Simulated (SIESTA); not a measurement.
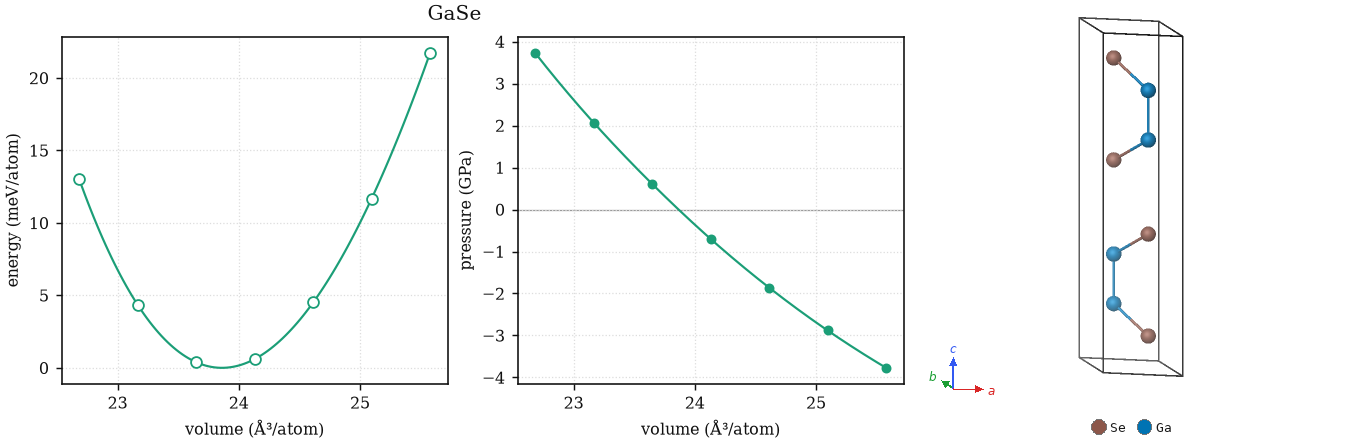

Plotted: energy and pressure against volume for GaSe, space group P6_3/mmc (No. 194). The conventional cell is drawn beside the plot.

Cell as given: a = 3.742 Å, b = 3.742 Å, c = 15.919 Å, α = 90.00°, β = 90.00°, γ = 120.00°; 8 atoms.

Computed with SIESTA 5.4.2: DFT in numerical atomic orbitals with pseudopotentials, no spin polarisation; energies at scaled volumes of the given cell, shape and fractions fixed, counted from the fit's minimum, third-order Birch-Murnaghan fit. Level: LDA.

- k mesh: 6×6×2
- occupations: Fermi–Dirac
- smearing width: 0.05 eV
- potentials: PseudoDojo 0.4 standard, converted to PSML, two zetas on semicore shells
- program settings: basis DZP, mesh cutoff 800 Ry

**What equilibrium volume and bulk modulus follow from the curve?**

A third-order Birch–Murnaghan fit gives V0 = 23.86 Å³/atom, B0 = 64.8 GPa and B′ = 5.1.

**How does the pressure vary with volume?**

It falls from 3.73 GPa at volume 22.68 Å³/atom to −3.77 GPa at 25.58 Å³/atom, and changes sign near 23.87 Å³/atom.

Caveats: mulliken charges of long orbitals; the atomic fractions, and in a volume scan the shape, are frozen while scaling, which makes layered, chain and framework solids too stiff.

Run time: the LDA equation of state behind this (8 atoms in its input) took 29 min on one thread of Arm Neoverse V1. The host was shared with other jobs.
